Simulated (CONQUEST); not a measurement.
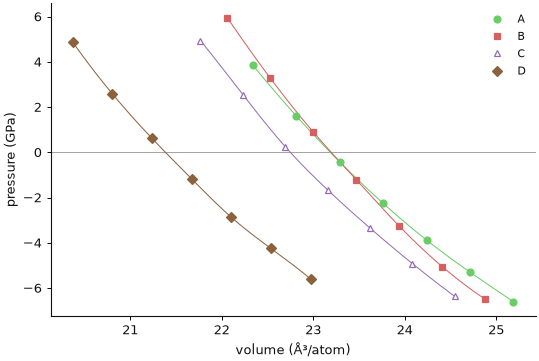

Plotted: pressure against volume, with one curve for each compound, for HfS₂, TaSe₂, TiSe₂ and ZrS₂ (all in space group P-3m1 (No. 164)). The labels are replaced by letters.

Computed with CONQUEST 1.3: DFT in numerical atomic orbitals with pseudopotentials, no spin polarisation; energies at scaled volumes of the given cell, shape and fractions fixed, counted from the fit's minimum, third-order Birch-Murnaghan fit. Level: PBEsol.

occupations Fermi–Dirac; smearing width 0.05 eV; potentials PseudoDojo NC PBEsol.

> Which letter stands for which compound?

A: ZrS2; B: TaSe2; C: HfS2; D: TiSe2.

Caveats: shape and atomic fractions are frozen while scaling, which makes layered, chain and framework solids too stiff.

Run times: 4 timed runs behind this (PBEsol equation of state) needed 12 to 21 min of wall time each, on one thread of various AMD EPYC and Intel Xeon processors. The hosts were shared, so the times are rough.
